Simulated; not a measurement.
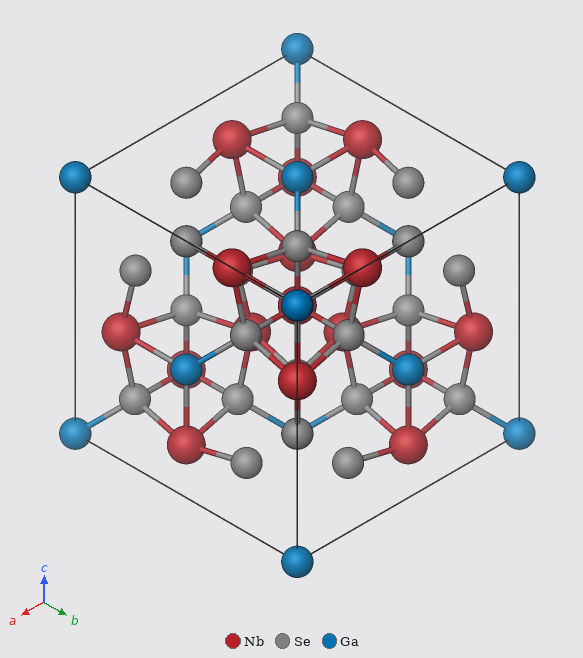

This ball-and-stick model is shown along [111]. Thin lines show the conventional unit cell, with boundary atoms drawn in all their periodic places.

Cell parameters: a = 10.43 Å, b = 10.43 Å, c = 10.43 Å, α = 90.00°, β = 90.00°, γ = 90.00°.

Bond cut-offs: Ga–Se up to 3.06 Å, Nb–Se up to 3.35 Å (cut-off distances).

The composition is Nb₄GaSe₈.

Q: What kind of lattice is this?

A: Face-centred cubic.

Q: How many neighbours does Nb have, and of what kind?

A: Six Se in a distorted octahedral arrangement at about 2.5 to 2.8 Å. Some metal-metal contacts may not be counted.

Q: What extended units do the bonds make?

A: The bonds build a three-dimensional framework.

Shown is a structure as deposited in the Crystallography Open Database, scaled to 100.2 % of the listed volume, as it stood before any relaxation. It went into a calculation with the program.

The run behind this (13 atoms in its input) needed 4.7 min of wall time on one thread (processor not recorded). The program was a development build.
